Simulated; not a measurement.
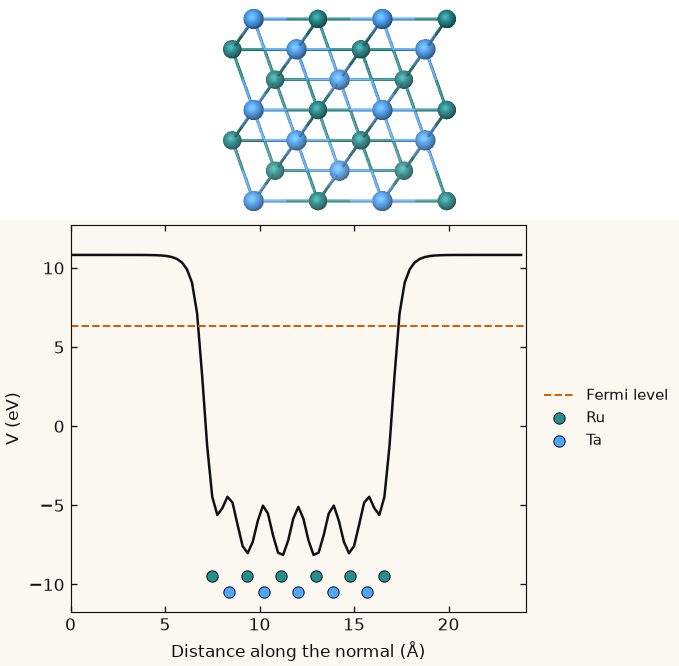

Describe the figure.

Plane-averaged electrostatic potential energy of an electron across the slab; circles at the bottom mark the heights of the atoms. The structure is drawn too. System: a (111) slab cut from TaRu (Pm-3m), unrelaxed, of composition Ta5Ru6 (not the bulk's), ended by Ru planes, 11 atoms in the cell. DFT r2SCAN, scalar-relativistic, plane waves, PAW, no spin polarisation, 9×9×1 k mesh, 500 eV cutoff, Gaussian smearing of 0.1 eV.

The work function is 4.47 eV, the same on both faces. The two vacuum levels agree, so the slab has no net dipole along its normal. The outermost atoms are 9.1 Å apart, which leaves 15.0 Å of vacuum in a cell 24.1 Å high.

The atoms aren't at rest in this cell (largest force 2.9 eV/Å), so the relaxed material can differ. Spin-orbit coupling is left out, which matters for Ta.

The r2SCAN single point behind this (11 atoms in its input) took 43 s (wall time) on 2 threads of Intel Xeon Platinum 8488C (Sapphire Rapids), with a peak memory of 1.8 GiB. The host was shared, and the program was a development build.
